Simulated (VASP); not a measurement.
**Run report: C, geometry relaxation**

C (Fd-3m, 2 atoms in the cell), computed with Kohn-Sham DFT of a periodic cell, LDA, VASP PAW LDA potentials, recommended, no spin polarisation (VASP 6.6.1).

The structure derives from an entry of the Crystallography Open Database.

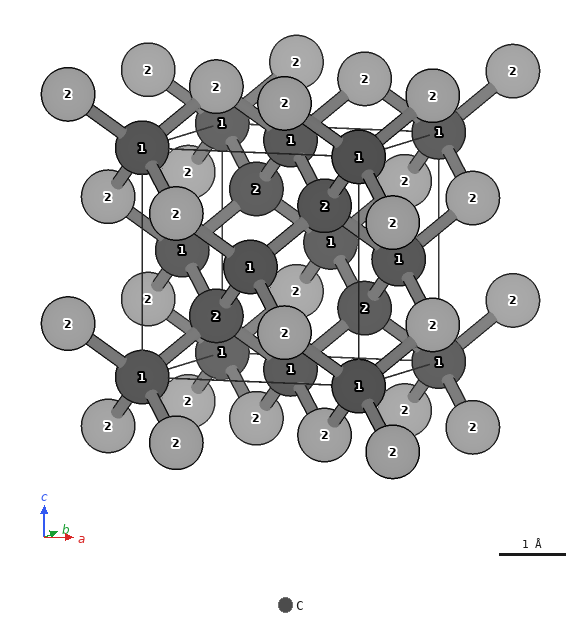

Figure 1. The input geometry (ball-and-stick view of the cell 4 times as large as that of the calculation, set on its symmetry axes, seen slightly off an axis; neighbours outside the cell are drawn fainter; atoms are numbered from 1 in the order of the input). An atom can appear more than once, as a periodic image.

INCAR:
```
PREC = Accurate
ENCUT = 600
EDIFF = 1E-7
ISMEAR = 0
SIGMA = 0.03
LREAL = F
LASPH = T
NELM = 80
ALGO = Normal
ISIF = 2
LWAVE = F
LCHARG = F
GGA = CA
IBRION = 2
NSW = 40
EDIFFG = -0.01
```

KPOINTS:
```
regular mesh
0
Gamma
  14 14 14
```

POSCAR:
```
C                                       
1.0
    0.0000000000      1.7551029988      1.7551029988
    1.7551029988      0.0000000000      1.7551029988
    1.7551029988      1.7551029988      0.0000000000
  C             
     2
Direct
     0.0000000000000000    0.0000000000000000    0.0000000000000000
     0.2500000000000000    0.2500000000000000    0.2500000000000000
```

Run as:
```bash
cat potpaw_LDA.64/C/POTCAR > POTCAR
mpirun -np 1 vasp_std > vasp.out
```

OSZICAR:
```
N       E                     dE             d eps       ncg     rms          rms(c)
DAV:   1     0.199413709364E+00    0.19941E+00   -0.56748E+03  1704   0.112E+03
DAV:   2    -0.210280371306E+02   -0.21227E+02   -0.20005E+02  2656   0.123E+02
DAV:   3    -0.211538656515E+02   -0.12583E+00   -0.12583E+00  1768   0.127E+01
DAV:   4    -0.211540848715E+02   -0.21922E-03   -0.21922E-03  2448   0.563E-01
DAV:   5    -0.211540849223E+02   -0.50867E-07   -0.50867E-07  1728   0.579E-03    0.603E+00
DAV:   6    -0.204793273397E+02    0.67476E+00   -0.54720E-01  1720   0.579E+00    0.351E+00
DAV:   7    -0.202452160705E+02    0.23411E+00   -0.60274E-01  2024   0.606E+00    0.800E-01
DAV:   8    -0.202444094353E+02    0.80664E-03   -0.24013E-03  1696   0.609E-01    0.265E-02
DAV:   9    -0.202444077988E+02    0.16365E-05   -0.12929E-05  2104   0.395E-02    0.239E-02
DAV:  10    -0.202444088212E+02   -0.10224E-05   -0.52014E-07  1880   0.849E-03    0.339E-03
DAV:  11    -0.202444087853E+02    0.35985E-07   -0.19459E-08  1288   0.138E-03
   1 F= -.20244409E+02 E0= -.20244409E+02  d E =-.202444E+02
```

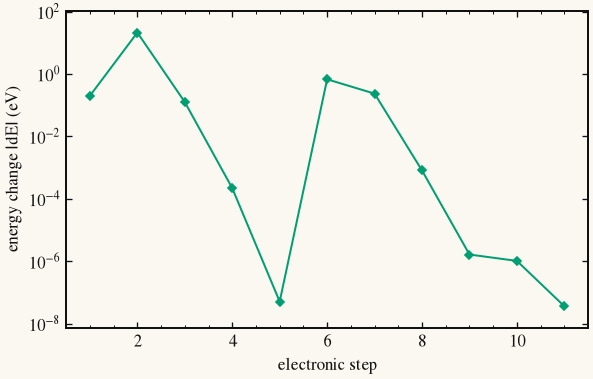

Figure 2. Convergence of the self-consistent field: energy change |dE| against the electronic step. It takes 11 electronic steps. The density is held fixed in the first few steps, and dE rises again when its update begins.

Parts of OUTCAR:
```
PREC = Accurate
   ENCUT = 600
   EDIFF = 1E-7
   ISMEAR = 0
   LREAL = F
   LASPH = T
   NELM = 80
   ISIF = 2
   GGA = CA
   IBRION = 2
   NSW = 40
   EDIFFG = -0.01

 ion  position               nearest neighbor table
   1  0.000  0.000  0.000-   2 1.52   2 1.52   2 1.52   2 1.52
   2  0.250  0.250  0.250-   1 1.52   1 1.52   1 1.52   1 1.52

  LATTYP: Found a face centered cubic cell.
 ALAT       =     3.5102059976

  Lattice vectors:

 A1 = (   0.0000000000,   1.7551029988,   1.7551029988)
 A2 = (   1.7551029988,   0.0000000000,   1.7551029988)
 A3 = (   1.7551029988,   1.7551029988,   0.0000000000)

Analysis of symmetry for initial positions (statically):
=====================================================================
 Subroutine PRICEL returns:
 Original cell was already a primitive cell.

 Routine SETGRP: Setting up the symmetry group for a
 face centered cubic supercell.

 Subroutine GETGRP returns: Found 48 space group operations
 (whereof 24 operations were pure point group operations)
 out of a pool of 48 trial point group operations.

The static configuration has the point symmetry T_d .
 The point group associated with its full space group is O_h .

Analysis of symmetry for dynamics (positions and initial velocities):
=====================================================================
 Subroutine PRICEL returns:
 Original cell was already a primitive cell.

 Routine SETGRP: Setting up the symmetry group for a
 face centered cubic supercell.

 Subroutine GETGRP returns: Found 48 space group operations
 (whereof 24 operations were pure point group operations)
 out of a pool of 48 trial point group operations.

The dynamic configuration has the point symmetry T_d .
 The point group associated with its full space group is O_h .

 Subroutine INISYM returns: Found 48 space group operations
 (whereof 24 operations are pure point group operations),
 and found     1 'primitive' translations

----------------------------------------------------------------------------------------

                                     Primitive cell

  volume of cell :      10.8128

  direct lattice vectors                    reciprocal lattice vectors
     0.000000000  1.755102999  1.755102999    -0.284883565  0.284883565  0.284883565
     1.755102999  0.000000000  1.755102999     0.284883565 -0.284883565  0.284883565
     1.755102999  1.755102999  0.000000000     0.284883565  0.284883565 -0.284883565

  length of vectors
     2.482090464  2.482090464  2.482090464     0.493432810  0.493432810  0.493432810

  position of ions in fractional coordinates (direct lattice)
     0.000000000  0.000000000  0.000000000
     0.250000000  0.250000000  0.250000000

  ion indices of the primitive-cell ions
   primitive index   ion index
                 1           1
                 2           2

----------------------------------------------------------------------------------------

 KPOINTS: regular mesh

Automatic generation of k-mesh.
 Grid dimensions read from file:
 generate k-points for:   14   14   14

 Generating k-lattice:

  Cartesian coordinates                     Fractional coordinates (reciprocal lattice)
    -0.020348826  0.020348826  0.020348826     0.071428571  0.000000000  0.000000000
     0.020348826 -0.020348826  0.020348826     0.000000000  0.071428571  0.000000000
     0.020348826  0.020348826 -0.020348826     0.000000000  0.000000000  0.071428571

  Length of vectors
     0.035245201  0.035245201  0.035245201

  Shift w.r.t. Gamma in fractional coordinates (k-lattice)
     0.000000000  0.000000000  0.000000000

 Subroutine IBZKPT returns following result:
 ===========================================

 Found    104 irreducible k-points:

 Following reciprocal coordinates:
            Coordinates               Weight
  0.000000  0.000000  0.000000      1.000000
  0.071429  0.000000  0.000000      8.000000
  0.142857  0.000000  0.000000      8.000000
  0.214286  0.000000  0.000000      8.000000
  0.285714  0.000000  0.000000      8.000000
  0.357143  0.000000  0.000000      8.000000
  0.428571  0.000000  0.000000      8.000000
  0.500000  0.000000  0.000000      4.000000
  0.071429  0.071429  0.000000      6.000000
  0.142857  0.071429  0.000000     24.000000
  0.214286  0.071429  0.000000     24.000000
  0.285714  0.071429  0.000000     24.000000
  0.357143  0.071429  0.000000     24.000000
  0.428571  0.071429  0.000000     24.000000
  0.500000  0.071429  0.000000     24.000000
 -0.428571  0.071429  0.000000     24.000000
 -0.357143  0.071429  0.000000     24.000000
 -0.285714  0.071429  0.000000     24.000000
 -0.214286  0.071429  0.000000     24.000000
 -0.142857  0.071429  0.000000     24.000000
 -0.071429  0.071429  0.000000     12.000000
  0.142857  0.142857  0.000000      6.000000
  0.214286  0.142857  0.000000     24.000000
  0.285714  0.142857  0.000000     24.000000
 [... further k-points ...]
   k-points           NKPTS =    104   k-points in BZ     NKDIM =    104   number of bands    NBANDS=      8
   number of dos      NEDOS =    301   number of ions     NIONS =      2
   total plane-waves  NPLWV =   8000
   dimension x,y,z NGX =    20 NGY =   20 NGZ =   20
   dimension x,y,z NGXF=    40 NGYF=   40 NGZF=   40
   ions per type =               2
   NGX,Y,Z   is equivalent  to a cutoff of  13.40, 13.40, 13.40 a.u.
   NGXF,Y,Z  is equivalent  to a cutoff of  26.79, 26.79, 26.79 a.u.
 SYSTEM =  unknown system
   PREC   = accura    normal or accurate (medium, high low for compatibility)
   ISTART =      0    job   : 0-new  1-cont  2-samecut
   ICHARG =      2    charge: 1-file 2-atom 10-const
   ISPIN  =      1    spin polarized calculation?
   LNONCOLLINEAR =      F non collinear calculations
   LSORBIT =      F    spin-orbit coupling
   LASPH  =      T    aspherical Exc in radial PAW
   ENCUT  =  600.0 eV  44.10 Ry    6.64 a.u.   4.96  4.96  4.96*2*pi/ulx,y,z
   NELM   =     80;   NELMIN=  2; NELMDL= -5     # of ELM steps
   EDIFF  = 0.1E-06   stopping-criterion for ELM
   LREAL  =      F    real-space projection
   EDIFFG = -.1E-01   stopping-criterion for IOM
   NSW    =     40    number of steps for IOM
   IBRION =      2    ionic relax: 0-MD 1-quasi-New 2-CG
   NFREE  =      1    steps in history (QN), initial steepest desc. (CG)
   ISIF   =      2    stress and relaxation
   ISYM   =      2    0-nonsym 1-usesym 2-fastsym
   POTIM  = 0.5000    time-step for ionic-motion
   TEBEG  =    0.0;   TEEND  =   0.0 temperature during run
   PSTRESS=    0.0 pullay stress
   NELECT =       8.0000    total number of electrons
   NUPDOWN=      -1.0000    fix difference up-down
   EMIN   =  10.00;   EMAX   =-10.00  energy-range for DOS
   EFERMI =   0.00;   METHOD = LEGACY
   ISMEAR =     0;   SIGMA  =   0.03  broadening in eV -4-tet -1-fermi 0-gaus
   EFERMI_NEDOS =   21; number of points for ismear=-14 and -15
   IALGO  =     38    algorithm
   IMIX   =      4    mixing-type and parameters
     AMIX     =   0.40;   BMIX     =  1.00
     AMIX_MAG =   1.60;   BMIX_MAG =  1.00
  volume/ion in A,a.u.               =       5.41        36.48
  Fermi-wavevector in a.u.,A,eV,Ry     =   1.480672  2.798065 29.829274  2.192390
  Thomas-Fermi vector in A             =   2.594677
   LORBIT       =      0    0 simple, 1 ext, 2 COOP (PROOUT), +10 PAW based schemes
   GGA     = CA    functional components
   LHFCALC =     F    Hartree Fock is set to
   AEXX    =    0.0000 exact exchange contribution
   IVDW    =     0    specifies the selected vdW correction
   LEPSILON=     F    determine dielectric tensor
   LRPA    =     F    only Hartree local field effects (RPA)
 conjugate gradient relaxation of ions
 non-spin polarized calculation
 Gauss-broadening in eV      SIGMA  =   0.03
  energy-cutoff  :      600.00
  volume of cell :       10.81
 maximum number of plane-waves:       370
   NGX =  9   NGY =  9   NGZ =  9

 number of electron       7.9999998 magnetization

 Free energy of the ion-electron system (eV)
  ---------------------------------------------------
  ext. energy  EPLUGINS =         0.00000000
  ---------------------------------------------------
  free energy    TOTEN  =       -20.24440879 eV

  energy without entropy =      -20.24440879  energy(sigma->0) =      -20.24440879

 E-fermi :  10.5929     XC(G=0): -13.7329     alpha+bet :-18.8547

 val. band max:       10.4358218483   @ k =   0.0000   0.0000   0.0000
 cond. band min:      14.6519954935   @ k =   0.3571   0.3571   0.0000
 fundamental gap:      4.2161736453
 Fermi energy:        10.5928551418

 k-point     1 :       0.0000    0.0000    0.0000
  band No.  band energies     occupation
      1     -11.5313      2.00000
      2      10.4358      2.00000
      3      10.4358      2.00000
      4      10.4358      2.00000
      5      16.1139      0.00000
      6      16.1139      0.00000
      7      16.1139      0.00000
      8      25.1027      0.00000

 k-point     2 :       0.0714    0.0000    0.0000
  band No.  band energies     occupation
      1     -11.3855      2.00000
      2       9.4758      2.00000
      3      10.1801      2.00000
      4      10.1801      2.00000
      5      16.4477      0.00000
      6      16.4477      0.00000
      7      16.7162      0.00000
      8      25.1709      0.00000

 k-point     3 :       0.1429    0.0000    0.0000
  band No.  band energies     occupation
      1     -10.9494      2.00000
      2       7.3796      2.00000
      3       9.5875      2.00000
      4       9.5875      2.00000
      5      17.2253      0.00000
      6      17.2253      0.00000
      7      17.7928      0.00000
      8      25.3661      0.00000

 k-point     4 :       0.2143    0.0000    0.0000
  band No.  band energies     occupation
      1     -10.2265      2.00000
      2       4.9267      2.00000
      3       8.9220      2.00000
      4       8.9220      2.00000
      5      18.0530      0.00000
      6      18.0530      0.00000
      7      18.7148      0.00000
      8      25.6509      0.00000

 k-point     5 :       0.2857    0.0000    0.0000
  band No.  band energies     occupation
      1      -9.2244      2.00000
      2       2.4263      2.00000
      3       8.3336      2.00000
      4       8.3336      2.00000
      5      18.6478      0.00000
      6      18.6478      0.00000
      7      19.3718      0.00000
      8      25.9464      0.00000

 [... the levels of 18 k-points are left out ...]

 k-point    24 :       0.2857    0.1429    0.0000
  band No.  band energies     occupation
      1      -9.4127      2.00000
      2       4.2718      2.00000
      3       6.9593      2.00000
      4       7.8065      2.00000
      5      16.4849      0.00000
      6      20.7756      0.00000
      7      20.8119      0.00000
      8      23.2396      0.00000

 [... further k-points ...]

------------------------ aborting loop because EDIFF is reached ----------------------------------------

  FORCE on cell =-STRESS in cart. coord.  units (eV):
  Direction    XX          YY          ZZ          XY          YZ          ZX
  --------------------------------------------------------------------------------------
  -------------------------------------------------------------------------------------
  Total        0.6591535      0.6591535      0.6591535     -0.0000000      0.0000000      0.0000000
  in kB       97.6695776     97.6695776     97.6695776     -0.0000000      0.0000000      0.0000000
  external PRESSURE =      97.6695776 kB  Pullay stress =       0.0000000 kB

 VOLUME and BASIS-vectors are now :
 -----------------------------------------------------------------------------
  energy-cutoff  :      600.00
  volume of cell :       10.81
      direct lattice vectors                 reciprocal lattice vectors
     0.000000000  1.755102999  1.755102999    -0.284883565  0.284883565  0.284883565
     1.755102999  0.000000000  1.755102999     0.284883565 -0.284883565  0.284883565
     1.755102999  1.755102999  0.000000000     0.284883565  0.284883565 -0.284883565

 POSITION                                       TOTAL-FORCE (eV/Angst)
 -----------------------------------------------------------------------------------
      0.00000      0.00000      0.00000         0.000000      0.000000      0.000000
      0.87755      0.87755      0.87755        -0.000000     -0.000000     -0.000000
 -----------------------------------------------------------------------------------
    total drift:                                0.000000      0.000000      0.000000

  FREE ENERGIE OF THE ION-ELECTRON SYSTEM (eV)
  ---------------------------------------------------
  free  energy   TOTEN  =       -20.2444087853 eV

  energy  without entropy=      -20.2444087853  energy(sigma->0) =      -20.24440879

 reached required accuracy - stopping structural energy minimisation
```

CONTCAR:
```
C
   1.00000000000000
     0.0000000000000000    1.7551029988000000    1.7551029988000000
     1.7551029988000000    0.0000000000000000    1.7551029988000000
     1.7551029988000000    1.7551029988000000    0.0000000000000000
  C
     2
Direct
     0.0000000000000000    0.0000000000000000    0.0000000000000000
     0.2500000000000000    0.2500000000000000    0.2500000000000000

  0.00000000E+00  0.00000000E+00  0.00000000E+00
  0.00000000E+00  0.00000000E+00  0.00000000E+00
```

Results in brief:

| quantity | value |
| --- | --- |
| outcome | converged |
| space group (tolerance 0.01 Å) | Fd-3m (227) |
| electrons treated | 8 |
| free energy | −20.2444 eV |
| gap on the k-point mesh | 4.22 eV |
| pressure | 9.77 GPa |
| final volume | 10.81 Å³ |
| largest force (length of the vector) | under 0.001 eV/Å |
| hardware | 1 thread of Intel Xeon (Sapphire Rapids), 128 GiB of memory available, shared host |
| wall time | 6.5 s |
| peak memory | 0.11 GiB |

Remarks:

The cell is under a pressure of 9.8 GPa at this level, so it is not at its volume of zero pressure.
